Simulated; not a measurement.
**TiSi: a failed or faulty run and its cure**

System: TiSi (Pnma, 8 atoms in the cell).
Method of run A: DFT, PBEsol, plane waves, PAW.

The structure derives from a Materials Project entry. Text and figures count atoms from 1; the logs count them from 0 in places.

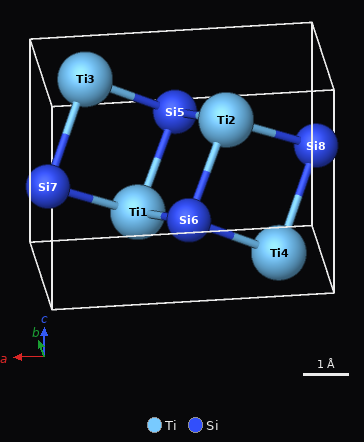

**Figure 1.** The structure as given in the input (ball-and-stick view of the cell of the calculation, seen at an oblique angle; atoms are numbered from 1 in the order of the input). An atom can appear more than once, as a periodic image.

## The input, run A
```yaml
crystal:
  lattice:
    - [6.451812862, 0.0, 0.0]
    - [0.0, 3.6224438893, 0.0]
    - [0.0, 0.0, 5.0878923477]
  atoms:
    - { symbol: Ti, position: [0.6761122807, 0.25, 0.3705866206] }
    - { symbol: Ti, position: [0.3238877193, 0.75, 0.6294133794] }
    - { symbol: Ti, position: [0.8238877193, 0.75, 0.8705866206] }
    - { symbol: Ti, position: [0.1761122807, 0.25, 0.1294133794] }
    - { symbol: Si, position: [0.54412113, 0.25, 0.8536272412] }
    - { symbol: Si, position: [0.45587887, 0.75, 0.1463727588] }
    - { symbol: Si, position: [0.95587887, 0.75, 0.3536272412] }
    - { symbol: Si, position: [0.04412113, 0.25, 0.6463727588] }
basis:
  ecutwfc: 420
kpoints:
  mp_grid: { grid: [6, 12, 8] }
hamiltonian:
  xc: pbesol
scf:
  occupations: { method: gaussian, width: 0.15 }
  conv_thr: 60
  max_iter: 60
output:
  forces: true
  eigenvalues: true
  stress: true
```

Command:
```bash
dft run input.yaml --threads 2 --pin off --max-ram 5120MiB --backend cpu --events-out ev --progress --plain --runs-dir out
```

Hardware: 2 threads of Arm Neoverse N1, 24 GiB of memory available, shared host.

## Output (run A)
```
Error: YAML parse error: error: line 23 column 3: unknown field `conv_thr`, expected one of max_iter, algorithm, n_extra_bands, self_checks, convergence, lower_state_search, omitted_lower_state_checks, lower_solution_reach, mixing, occupations, eigensolver, initial_density, exx
  --> <input>:23:3
   |
21 | scf:
22 |   occupations: { method: gaussian, width: 0.15 }
23 |   conv_thr: 60
   |   ^ unknown field `conv_thr`, expected one of max_iter, algorithm, n_extra_bands, self_checks, convergence, lower_state_search, omitted_lower_state_checks, lower_solution_reach, mixing, occupations, eigensolver, initial_density, exx
24 |   max_iter: 60
25 | output:
   |
```

What should be changed in this input?

A setting was made wrong on purpose: a keyword of another program (`scf.conv_thr`). The program refused the input: “YAML parse error: error: line 23 column 3: unknown field `conv_thr`, expected one of max_iter, algorithm, n_extra_bands, self_checks, convergence, lower_state_search, omitted_lower_state_checks, lower_solution_reach, mixing, occupations, eigensolver, initial_density, exx --> <input>:23:3 | 21 | scf: 22 | occupations: …”

A run of the same system that converges differs from this input as follows (lines with − go, lines with + come):
```diff
-  conv_thr: 60
-  max_iter: 60
```

## Output, shortened to warnings, some set-up lines, iterations and results (run B)
```
Basis set: ecut = 420 eV, 2301 PW (Γ), exchange–correlation on 90×50×72 points (8 copies of the dense FFT grid, shifted against one another)
Symmetry: 8 space group operations
k-points: 140 of 576
Initial density: superposition of atomic densities (neutral atoms: chi_scale 0, normalization atom), corrected by the library's trained network
[...]
SCF iter   1: F=—  HF=-12388.337381 eV  |F-HF|=—  |Δ(HF+E_count)|=         —  Δρ=5.03e-3  dr2=2.68e-2  ethr=1.77e-3  ⟨swp⟩=5.8  Hψ=23029  notcnv=0
SCF iter   2: F=—  HF=-12388.330286 eV  |F-HF|=—  |Δ(HF+E_count)|=   7.10e-3  Δρ=2.66e-3  dr2=9.42e-3  ethr=4.19e-5  ⟨swp⟩=2.2  Hψ=7630  notcnv=0
SCF iter   3: F=—  HF=-12388.327562 eV  |F-HF|=—  |Δ(HF+E_count)|=   2.72e-3  Δρ=4.89e-4  dr2=3.98e-4  ethr=1.47e-5  ⟨swp⟩=2.0  Hψ=7420  notcnv=0
SCF iter   4: F=—  HF=-12388.327438 eV  |F-HF|=—  |Δ(HF+E_count)|=   1.24e-4  Δρ=1.31e-4  dr2=2.74e-5  ethr=6.22e-7  ⟨swp⟩=2.3  Hψ=8647  notcnv=0
SCF iter   5: F=—  HF=-12388.327460 eV  |F-HF|=—  |Δ(HF+E_count)|=   2.17e-5  Δρ=4.71e-5  dr2=3.16e-6  ethr=4.28e-8  ⟨swp⟩=2.0  Hψ=7601  notcnv=0
SCF iter   6: F=—  HF=-12388.327459 eV  |F-HF|=—  |Δ(HF+E_count)|=   6.65e-7  Δρ=1.25e-5  dr2=2.00e-7  ethr=4.94e-9  ⟨swp⟩=2.5  Hψ=8741  notcnv=0
SCF iter   7: F=-12388.327459 eV  HF=-12388.327459 eV  |F-HF|=1.83e-9  |Δ(HF+E_count)|=   4.82e-8  Δρ=2.28e-6  dr2=6.03e-9  ethr=1.56e-10  ⟨swp⟩=9.0  Hψ=22179  notcnv=0
SCF 1 converged in 7 iterations: F = -12388.327459 eV  dr2 = 6.03e-9
SCF converged after 7 iterations
Free energy (F): -12388.327459 eV
Harris-Foulkes:  -12388.327459 eV  (|F-HF|=1.83e-9)
Internal energy: -12388.299578 eV  (E = F + TS)
E sigma→0 (E₀):  -12388.313519 eV
Entropy (-TS):   -0.027881 eV (-3.485 meV/atom)
Fermi energy:    12.785230 eV
--- Per-component energies (eV) ---
  E_band       = -551.736192
  E_kinetic    = 1264.328094
  E_local      = -3727.467993  (includes V_loc(G=0)·N_el)
  E_nonlocal   = 141.123859
  E_hartree    = 1574.132351
  E_xc         = -614.695203
  E_vxc        = -685.379289  (∫ρ·V_xc dr)
  E_paw        = -6086.405903  (= ΣΔE_a)
  E_vpaw       = -692.605476  (= ΣTr[D̂ρ^β])
  E_aug_tail   = 0.000463  (compensation charges beyond the density's cutoff)
  E_ewald      = -4939.999028
  E_core_change = 0.683780  (= ΣΔE_core)
  E_smearing   = -0.027881  (= −TS)
  E_closure    = 0.000000  (closes the sum)
  Σ components = -12388.327459   (vs F -12388.327459, Δ=0.00e0)
--- Forces (eV/Å), atoms counted from 1 ---
  atom   1  Ti    -0.14362571    -0.00000000     0.06604031
  atom   2  Ti     0.14362571     0.00000000    -0.06604031
  atom   3  Ti     0.14362571    -0.00000000     0.06604031
  atom   4  Ti    -0.14362571     0.00000000    -0.06604031
  atom   5  Si    -0.01124597     0.00000000     0.00444156
  atom   6  Si     0.01124597     0.00000000    -0.00444156
  atom   7  Si     0.01124597     0.00000000     0.00444156
  atom   8  Si    -0.01124597     0.00000000    -0.00444156
  max |Σ_I F_I| component: 3.12e-17 eV/Å
--- Stress (GPa, compression-positive) ---
       -1.301271       0.000000       0.000000
        0.000000      -1.662761       0.000000
        0.000000       0.000000      -8.056112
  P = ⅓ Tr σ = -3.6734 GPa (-36.734 kbar)
```

## The two runs side by side

| quantity | run A | run B |
| --- | --- | --- |
| outcome | refused | converged |
| free energy per atom (eV) | – | −1548.5409 |
| gap on the mesh (eV) | – | 0.00 |
| pressure (GPa) | – | −3.67 |
| volume per atom (Å³) | – | 14.86 |
| largest force (eV/Å) | – | 0.158 |
| SCF iterations | – | 7 |
| irreducible k-points | – | 140 |
| plane waves at Γ | – | 2301 |
